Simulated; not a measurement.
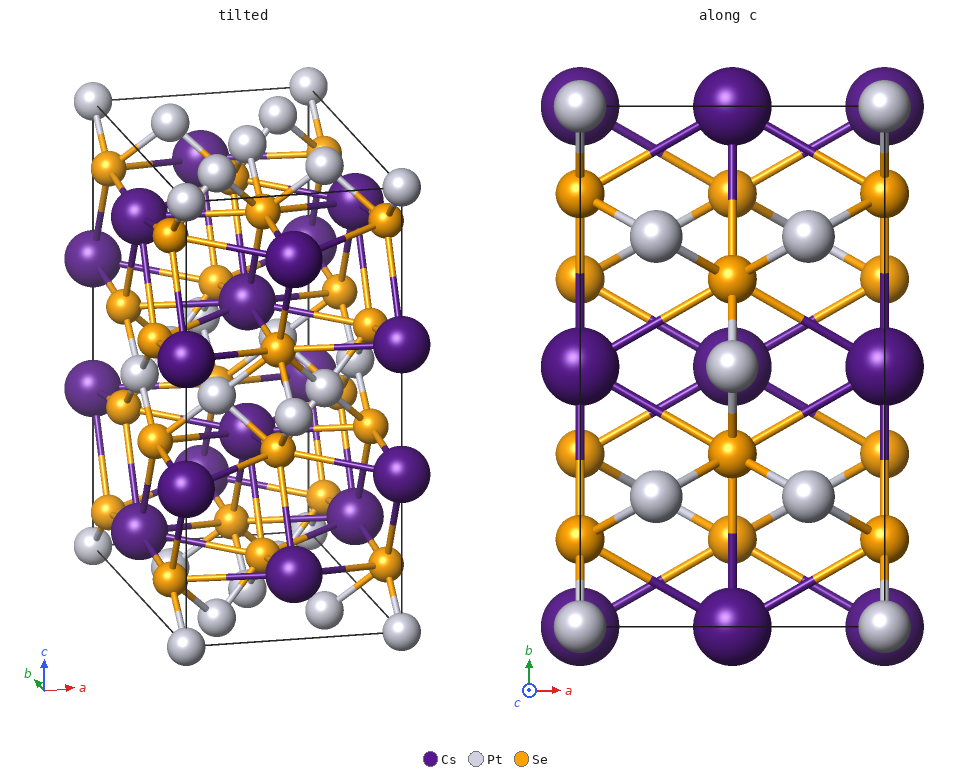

Ball-and-stick representation of a periodic structure, projected slightly off an axis and along the c axis. Lines trace the edges of the conventional unit cell.

The composition is Cs₂Pt₃Se₄.

> What is Se bonded to?

Four Cs and three Pt.

> What is the coordination of Cs?

Eight Se.

> Does the bonding give isolated units, chains, sheets or a framework?

With all bonds counted the structure is a three-dimensional framework. Leaving out the bonds to Cs, what remains is Pt3Se4 layers parallel to (001).

Its origin is a structure listed in the Materials Project. A relaxation with the program, DFT, PBEsol, plane waves, PAW gave the geometry drawn.

Timing: the PBEsol relaxation behind this (9 atoms in its input) took 35 s (wall time) on 4 threads of Arm Neoverse V1, with a peak memory of 1 GiB. The host was shared, so the time is rough. The program was a development build.
